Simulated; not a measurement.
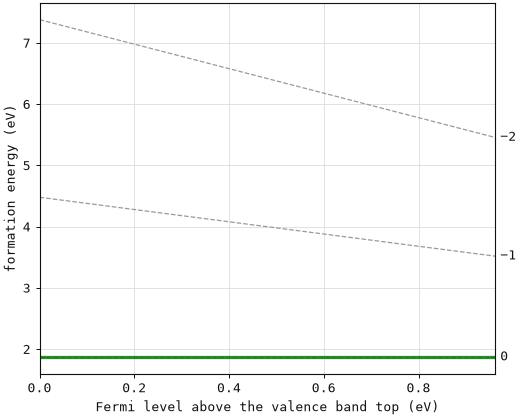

Calculation: charge states of a point defect in a periodic supercell, each relaxed, energies over the elements' standard states with the Fermi level at the host's valence band top, point-charge and potential alignment terms added, no band filling term, levels over that top; plane waves with PAW datasets; energies extrapolated to zero smearing. Level: PBE, allowed.

host atoms in supercell 40; wave cutoff 420 eV; k mesh 2×2×2; occupations Gaussian; smearing width 0.01 eV; k shift (0.5, 0.5, 0.5) (mesh steps); start displacement 0.06 Å; defect kind interstitial; removed element none; added element O; defect place (0.0833, 0.3333, 0.75) (fraction of the host cell vector); host gap 0.962 eV; static dielectric xx yy zz (12.98, 12.98, 16.52).

Cell as given: a = 5.879 Å, b = 5.879 Å, c = 5.879 Å, α = 56.61°, β = 56.61°, γ = 56.61°; 10 atoms.

**Figure.** Formation energy of each charge state against the Fermi level for interstitial (added O) in In₂O₃. The thick line follows the lowest charge state; the axis spans the host's computed gap.

Of the charges run, 0 is the lowest at every Fermi level in the gap, so no transition level between them lies inside it. Of the charges run, the lowest is 0 at the valence band top, 0 at mid-gap and 0 at the conduction band bottom, 0.96 eV higher. With the Fermi level at mid-gap the formation energy is 1.9 eV against the elements' standard states.

Note: charged cell in a neutralising background; coarse k mesh; fractional moment from partly filled bands; narrow smearing for a metal; potential alignment in doubt; random start near the defect, other minima possible; small supercell.

Wall times: PBE single point (40 atoms), 4 s; PBE relaxation (3 runs, 41 atoms), 2.6 to 8.3 min each. They ran on 4 threads of Arm Neoverse V1. Launch command: `dft run input.yaml --threads 4 --pin off --max-ram 10240MiB --backend cpu --events-out ev --progress --plain --runs-dir out`. The times give a sense of scale, and aren't a controlled comparison. The machines were shared, so the times are rough. The program was a development build.
